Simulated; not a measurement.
Take the following structure.

```cif
data_structure
_symmetry_space_group_name_H-M 'P 1'
_symmetry_Int_Tables_number 1
_cell_length_a 2.9764
_cell_length_b 2.9764
_cell_length_c 2.7346
_cell_angle_alpha 90.000
_cell_angle_beta 90.000
_cell_angle_gamma 90.000
_cell_volume 24.23
loop_
_atom_site_label
_atom_site_type_symbol
_atom_site_fract_x
_atom_site_fract_y
_atom_site_fract_z
_atom_site_occupancy
Al1 Al 0.00000 0.00000 0.00000 1
Ni1 Ni 0.50000 0.50000 0.50000 1
```

What does this file describe?

The solid is AlNi. Its lattice is primitive tetragonal, its space group P4/mmm (No. 123). The cell comprises 1 formula unit: 1 Al, 1 Ni. The neighbours of Al are eight Ni and two Al (2.51 Å to Ni, 2.73 Å to Al). The neighbours of Ni are eight Al and two Ni (2.51 Å to Al, 2.73 Å to Ni). The bonds build a three-dimensional framework.

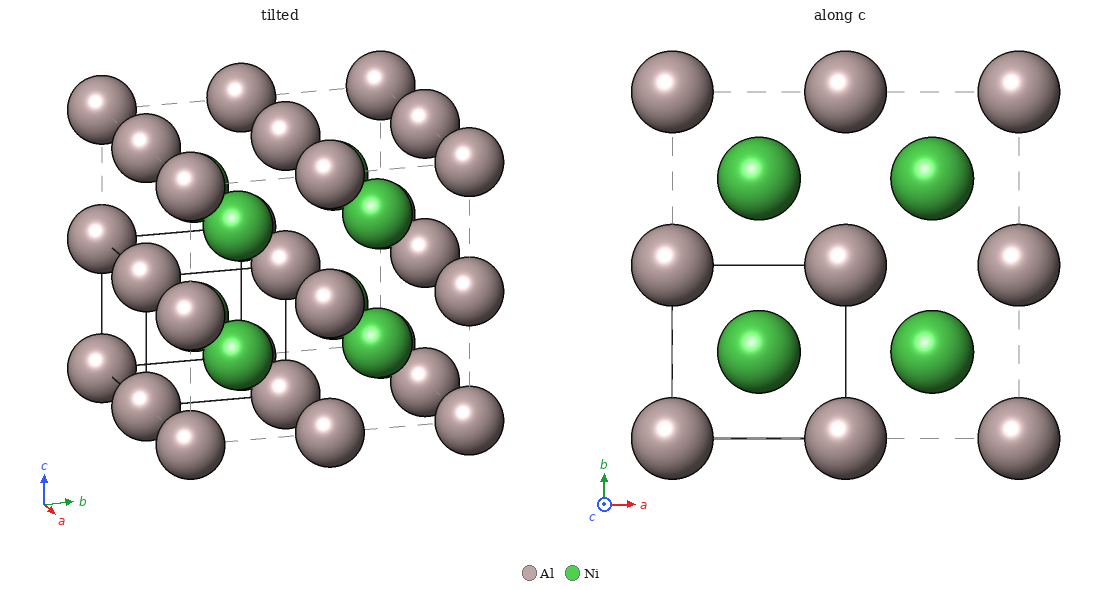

Spheres-only drawing of the structure, looking slightly off an axis and along the c axis. The picture spans 2×2×2 cells, one conventional unit cell being drawn with solid lines. Colours: aluminium light grey, nickel green.

The cell started as a structure based on an entry of the Crystallography Open Database. The cell was then strained or its atoms displaced on purpose. A calculation with the program used it as input.

At this level of theory the cell isn't at rest (stretched, at -5 GPa), so its distances can differ from those at equilibrium, the more so the softer the solid.

The PBEsol single point behind this (2 atoms in its input) needed 0.87 s of wall time on 4 threads of Arm Neoverse V2, with a peak memory of 0.35 GiB. Command: `dft run input.yaml --threads 4 --pin off --max-ram 10240MiB --backend cpu --events-out ev --progress --plain --runs-dir out`. The host was shared, so the time is rough. The program was a development build.
